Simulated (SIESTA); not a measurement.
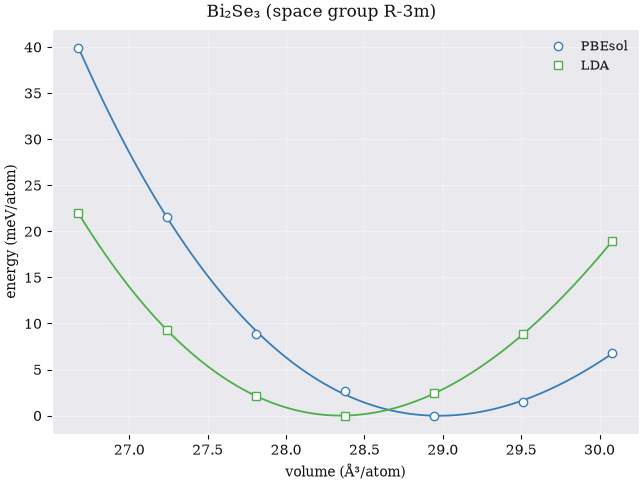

Energy against volume, with one curve for each functional, for Bi₂Se₃ (space group R-3m).

The fitted equilibrium volumes, smallest first, are LDA 28.349, PBEsol 28.974 Å³/atom. The fitted bulk moduli, smallest first, are PBEsol 56.5, LDA 63.8 GPa.

Method: DFT in numerical atomic orbitals with pseudopotentials, no spin polarisation; energies at scaled volumes of the given cell, shape and fractions fixed, counted from the fit's minimum, third-order Birch-Murnaghan fit (SIESTA 5.4.2). All runs: no spin polarisation.

k mesh 6×6×6; occupations Fermi–Dirac; smearing width 0.05 eV; potentials PseudoDojo 0.4 standard, converted to PSML, two zetas on semicore shells.

Limits of the calculation: mulliken charges of long orbitals; spin-orbit coupling left out, heavy elements; the atomic fractions, and in a volume scan the shape, are frozen while scaling, which makes layered, chain and framework solids too stiff.

Run times: 15 of the runs behind this (SIESTA; inputs of 5 atoms) took 3.9 to 34 min of wall time each (median 5.1 min), on one thread of Arm Neoverse V2. The hosts were shared with other jobs.
